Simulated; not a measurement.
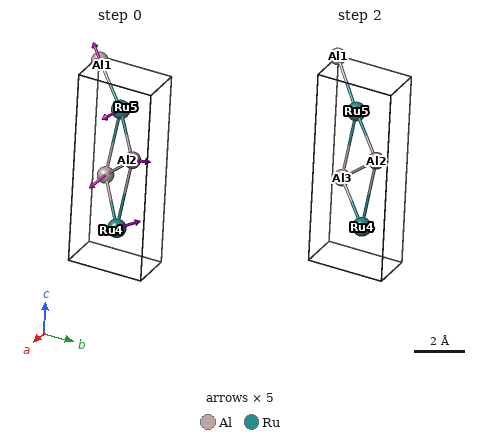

The structure of crystalline Al3Ru2 (set up in P1) before (left) and after (right) a relaxation, at one scale. The purple arrows give the displacements (the part carried along by the change of the cell is left out), 5 times their true length.

Style: ball-and-stick. Shown: the cell of the calculation, reduced to other axes, slightly off an axis. Lengths and directions refer to the drawn axes.

Case: cure: more steps.

Method: DFT r2SCAN, scalar-relativistic, plane waves, PAW. Set-up: plane-wave cutoff 500 eV; k-point mesh 10 × 10 × 10; occupations gaussian; smearing width 0.1 eV; no spin polarisation; cell and atoms relaxed; force threshold 0.005 eV/Å; at most 100 steps.

> Describe what moved and what it gained.

The run was cut off at its time limit before the relaxation converged, so the last structure is only a point on the way. The energy falls by 241 meV per atom in 2 geometry steps. Largest force component: 2.3 eV/Å at the start, 0.073 eV/Å at the end. The pressure goes from 5.61 to −2.56 GPa. The largest move relative to the cell is that of Ru4, 0.21 Å roughly along [−2 3 1]. By element the largest moves are Ru 0.21 Å, Al 0.18 Å. The volume changes by +1.2 %, with a 3.078 → 3.085 Å (+0.2 %), b 3.078 → 3.108 Å (+1.0 %), c 7.467 → 7.474 Å (+0.1 %), α 101.9° → 102.3°, β 101.9° → 101.7°, γ 90.0° → 89.9°. Some distances before and after: Al3–Ru4 2.885 → 2.519 Å, Al2–Ru5 2.829 → 2.522 Å, Al2–Al3 2.422 → 2.703 Å, Al1–Ru5 2.415 → 2.664 Å. Within 0.06 Å the space group is P1 at the start and I4/mmm at the end; at a tighter tolerance it can be lower. The run took 12 min on 1 thread of Intel(R) Xeon(R) Platinum 8259CL CPU @ 2.50GHz (Skylake/Cascade Lake), on a shared host, peak memory 1.2 GiB.
